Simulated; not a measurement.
**A Fermi-surface study of TaRu (P4/mmm)**

The calculation's input:

```yaml
crystal:
  lattice:
    - [3.053, 0.0, 0.0]
    - [0.0, 3.053, 0.0]
    - [0.0, 0.0, 3.389]
  atoms:
    - { symbol: Ta, position: [0.5, 0.5, 0.5] }
    - { symbol: Ru, position: [0.0, 0.0, 0.0] }
basis:
  ecutwfc: 420
kpoints:
  mp_grid: { grid: [14, 14, 12] }
hamiltonian:
  xc: pbe
scf:
  occupations: { method: gaussian, width: 0.05 }
output:
  forces: true
  eigenvalues: true
  eigenstates:
    nscf_kmesh: { grid: [20, 20, 18] }
    top_band: c12
    de_dk: true
    localisation: true
  stress: true
checkpoint:
  write: ck
  compress: false
  write_wavefunctions: false
  write_every: 100000
magnetization:
  noncollinear: true
  spin_orbit: true
```

Launched as:

```sh
dft run input.yaml --threads 1 --pin off --max-ram 3072MiB --backend cpu --events-out ev --progress --plain --runs-dir out
```

The calculation used DFT PBE, spin-orbit coupling, plane waves, PAW; levels and slopes on a dense k mesh at the converged density. Non-magnetic. With an inversion centre and no moment every band is doubly degenerate; a pair is shown and named once. k mesh for the levels: 20×20×18. Cell and positions as given, without relaxation (residual pressure 3 GPa).

### 1. The sheets

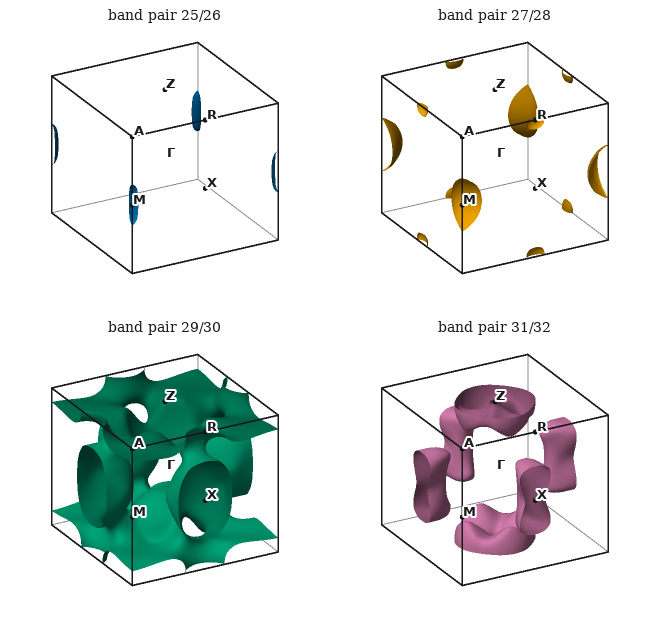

Fermi surface of this crystal. Each panel holds one band. The brighter face of a sheet looks towards empty states.

> Describe the Fermi surface sheet by sheet.

Four doubly degenerate bands cross the Fermi level; this is a three-dimensional metal.

Band pair 25/26: one hole pocket centred at M, no more than about three mesh steps wide (0.13 % of the zone).
Band pair 27/28: one hole pocket centred at M (1.1 % of the zone) and two hole pockets centred at R, no more than about three mesh steps wide (each 0.05 % of the zone).
Band pair 29/30: a sheet that is open in all directions, neither an electron nor a hole pocket (the band is filled at Z, A and X and empty at Γ, M and R).
Band pair 31/32: one electron pocket in a ring or shell around Z (3.7 % of the zone) and two electron pockets centred at X (each 2.4 % of the zone).
A pocket cut by a face of the zone is counted once with the part on the opposite face.

### 2. Cuts and bands

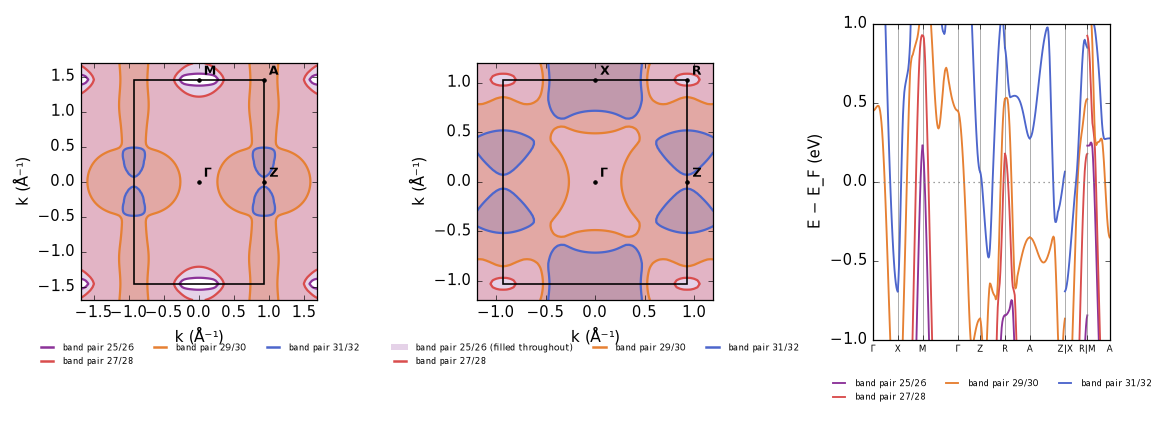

This crystal: cuts through the Fermi surface in the plane through Γ, Z and M and the plane through Γ, Z and R, filled states shaded, and the bands that cross the Fermi level.

> Give each band's level at the labelled points, in eV from the Fermi level.

| band | Γ | Z | M | A | R | X |
| --- | --- | --- | --- | --- | --- | --- |
| band pair 25/26 | below | below | +0.23 | below | −0.85 | below |
| band pair 27/28 | below | below | +0.92 | below | +0.18 | below |
| band pair 29/30 | +0.45 | −0.87 | above | −0.35 | +0.52 | below |
| band pair 31/32 | above | +0.06 | above | +0.27 | +0.85 | −0.69 |

Negative values are filled states; "above" and "below" lie outside the plotted window.

### 3. Weight on the atoms

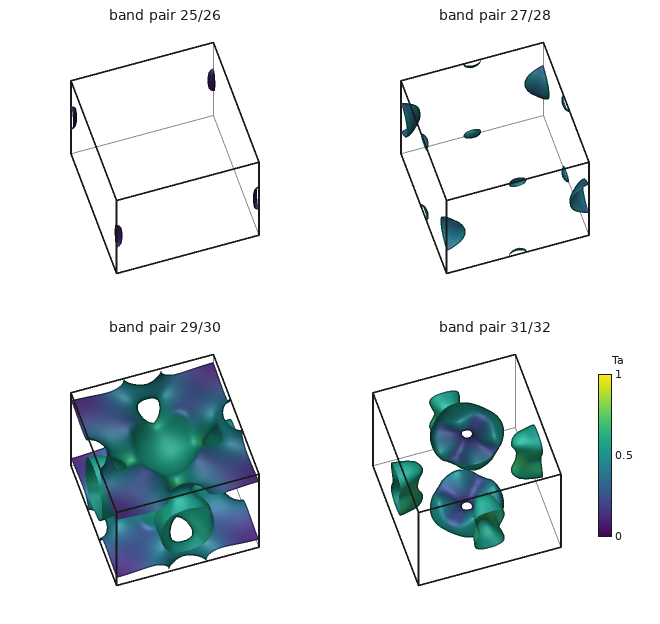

Fermi surface of this crystal, coloured by the weight of the states on Ta (Voronoi cells).

> On which elements do the states at the Fermi level lie?

Band pair 25/26: Ru (86 %) and Ta (14 %). Band pair 27/28: Ru (58 %) and Ta (42 %). Band pair 29/30: Ru (53 %) and Ta (47 %). Band pair 31/32: Ta (52 %) and Ru (48 %).

### 4. Speeds

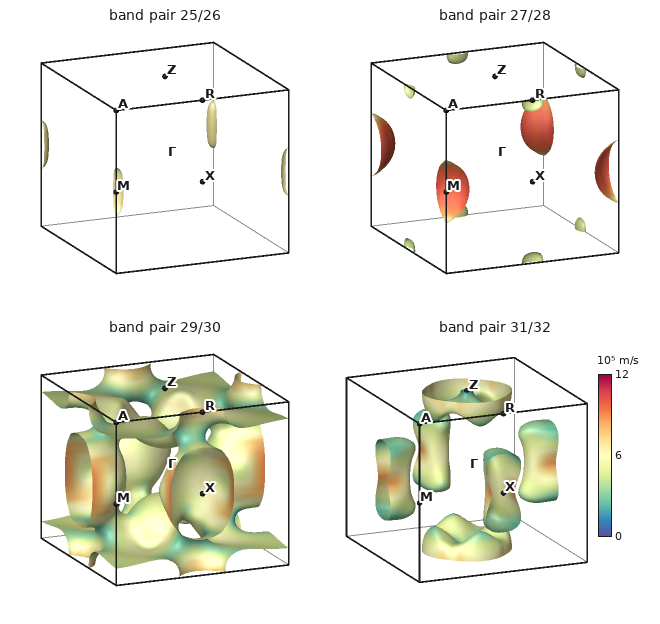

Fermi surface of this crystal, coloured by the Fermi speed.

> Give the range and mean of the Fermi speed for each band.

Band pair 25/26: 5.8 to 6.8 × 10⁵ m/s over most of the sheet. Band pair 27/28: 4.1 to 10 × 10⁵ m/s over most of the sheet, 7.8 × 10⁵ m/s on average over states. Band pair 29/30: 3.2 to 8.0 × 10⁵ m/s over most of the sheet, 4.9 × 10⁵ m/s on average over states. Band pair 31/32: 2.7 to 7.6 × 10⁵ m/s over most of the sheet, 4.4 × 10⁵ m/s on average over states.

> Which of these bands adds most to the density of states at the Fermi level?

Band pair 29/30, with 1.3 of 2.0 states/eV per cell.

### 5. Quantum oscillations

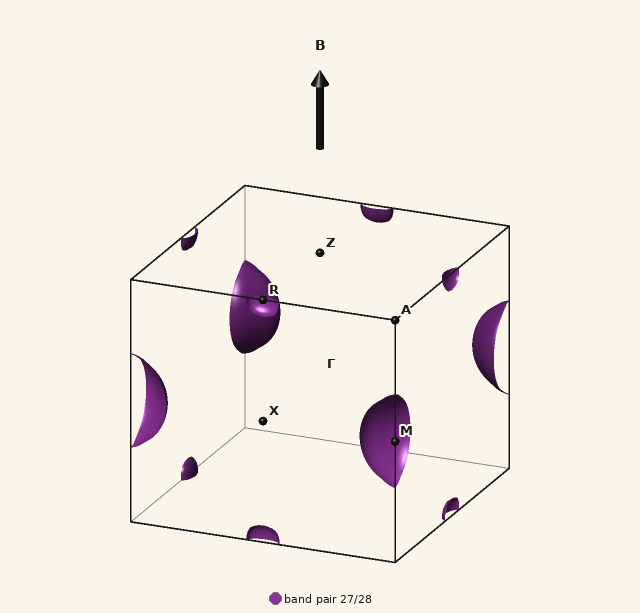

A band of this crystal with a closed pocket at the Fermi level (other bands may have more); the arrow B points along [001]. One band is drawn. The brighter face of a sheet looks towards empty states. Conventional cell: a = 3.05 Å, b = 3.05 Å, c = 3.39 Å, α = 90.00°, β = 90.00°, γ = 90.00°.

> Estimate the largest cross-section normal to [001], and the quantum-oscillation frequency for a field along [001], of the pocket of band pair 27/28 at M.

The hole pocket of band pair 27/28 at M: about 0.20 Å⁻², so F = ħA/2πe ≈ 2.1 kT; it holds 0.023 holes per cell.

The mesh is coarse (steps of 0.10 Å⁻¹). Necks and pockets thinner than about two mesh steps aren't resolved, so separate pockets may in truth be joined.

Time for the whole run: 3.5 min on 1 thread of Arm Neoverse V2, with other jobs on the host, peak memory 0.95 GiB.
